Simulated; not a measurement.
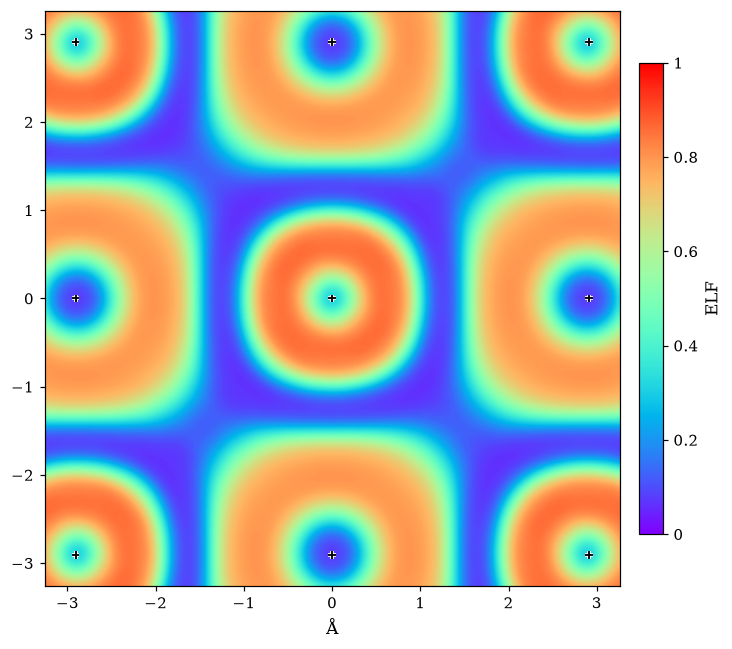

The ELF on a plane through atoms (crosses mark nuclei in the plane).

Theory: DFT r2SCAN, scalar-relativistic, plane waves, PAW.

Candidates:
A. Hg$_{4}$Pt, a = 6.09 Å, b = 6.09 Å, c = 6.09 Å, α = 90.00°, β = 90.00°, γ = 90.00°. Space group Im-3m; changed on purpose from its base cell (volume × 0.91); computed pressure about 9 GPa in this cell.
B. YSe, a = 5.82 Å, b = 5.82 Å, c = 5.82 Å, α = 90.00°, β = 90.00°, γ = 90.00°. Space group Fm-3m; changed on purpose from its base cell (volume × 1.03); computed pressure about −2 GPa in this cell; computed without spin polarisation.
C. CsBr, a = 4.19 Å, b = 4.19 Å, c = 4.19 Å, α = 90.00°, β = 90.00°, γ = 90.00°. Space group Pm-3m; changed on purpose from its base cell (volume × 0.91).

**Which candidate gave the map?**

Candidate B: YSe on the (100) plane of the conventional cell, which holds Y and Se. Y–Se (2.91 Å): the ELF is about 0.25 at the midpoint and 0.10 at its lowest between the atoms; no shared electron pair shows on this line.

Cost: 3 timed runs behind this (r2SCAN single point; inputs of 2 to 5 atoms) needed 11 to 31 s of wall time each, on one thread of Arm Neoverse V1 or Intel Xeon at 2.5 GHz (Skylake/Cascade Lake). The hosts were shared with other jobs. The program was a development build.
